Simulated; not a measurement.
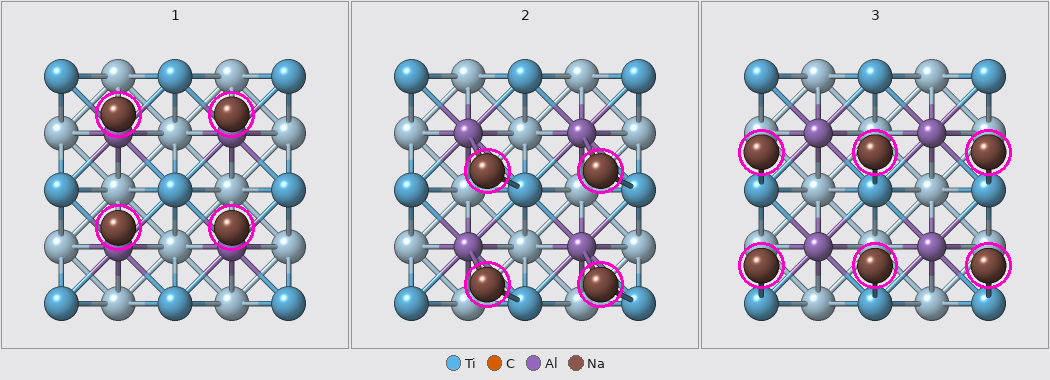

Na on a Ti₃AlC(100) slab cut from the Pm-3m phase (10 atoms of substrate and one adsorbate in a 1 × 1 cell). One Na atom a 1 × 1 cell is placed over a mesh of places on the rigid (1 0 0) surface, and only its height is relaxed. Places are given modulo a cell vector. The map is drawn in real space over the plane of the surface. The scan uses a 6 × 6 grid. All energies are given in meV relative to the lowest grid point. With one adsorbate in each 1 × 1 cell, its nearest image is 4.1 Å away, so neighbouring adsorbates interact. Computed with an electronic-structure code, DFT PBEsol, scalar-relativistic, plane waves, PAW.

The numbered pictures are structures from this grid. Rings mark the moved atoms.

Question: Rank them by energy, lowest first.

Answer: 1, at (3/6, 4/6) of the cell vectors [nearest 1 Al at 2.95 Å]: 19 meV; 2, at (4/6, 1/6) of the cell vectors [nearest 1 Ti at 3.13 Å]: 92 meV; 3, at (0/6, 2/6) of the cell vectors [nearest 1 Ti at 3.05 Å]: 125 meV.

The map, with the structures marked:

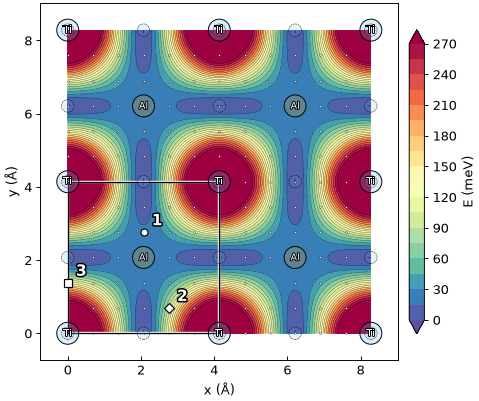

The picture shows filled contours, dots at the grid points, labelled circles for the atoms of the top layer and small ones for the second layer, the outline of one cell of the 2 × 2 shown, one colour for all values above the top of the scale. Between grid points the surface is interpolated.
